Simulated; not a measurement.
Input file:

```
crystal:
  lattice:
    - [2.6943994669, 0.0, 0.0]
    - [-1.3471997335, 2.3334183863, 0.0]
    - [0.0, 0.0, 2.3329962032]
  atoms:
    - { symbol: Si, position: [0.0, 0.0, 0.0] }
basis:
  ecutwfc: 500
kpoints:
  mp_grid: { grid: [24, 24, 22] }
hamiltonian:
  xc: r2scan
scf:
  occupations: { method: gaussian, width: 0.15 }
output:
  forces: true
  stress: true
  eigenvalues: true
  write_density: true
  write_potential: true
  elf: true
  volumetric_format: npy
```

Run with:

```sh
dft run input.yaml --threads 1 --pin off --max-ram 2560MiB --backend cpu --events-out ev --progress --plain --runs-dir out
```

Below, planes, directions and counts refer to the conventional cell (a = 2.69 Å, b = 2.69 Å, c = 2.33 Å, α = 90.00°, β = 90.00°, γ = 120.00°).

Space group P6/mmm; a cell that goes back to a database of computed crystals (as listed there, or changed since), not necessarily the ambient phase; computed pressure about 5 GPa in this cell.

Method: DFT r2SCAN, scalar-relativistic, plane waves, PAW.

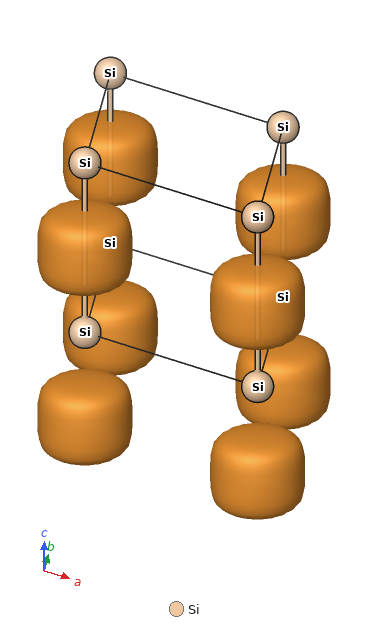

Si. Isosurface of the electron localisation function at 0.75 (orange), seen at an oblique angle. Core shells and regions of very low density are left out. Sticks mark near contacts.

Core electrons are frozen (PAW), and the valence fields are smoothed inside the atomic spheres.

Question: Describe the localisation domains.

Answer: At this value the surface marks out one region between bonded Si–Si atoms, counted in one cell of 1 atoms. Regions shared between cells count once. Along the contacts the grid gives the following. Si–Si (2.33 Å): the ELF peaks at about 0.95 between the atoms.

Timing: a run of the r2SCAN single point behind this took 15 s of wall time on one thread of Arm Neoverse V1, with a peak memory of 0.4 GiB. The host was shared, so the time is rough. The program was a development build.
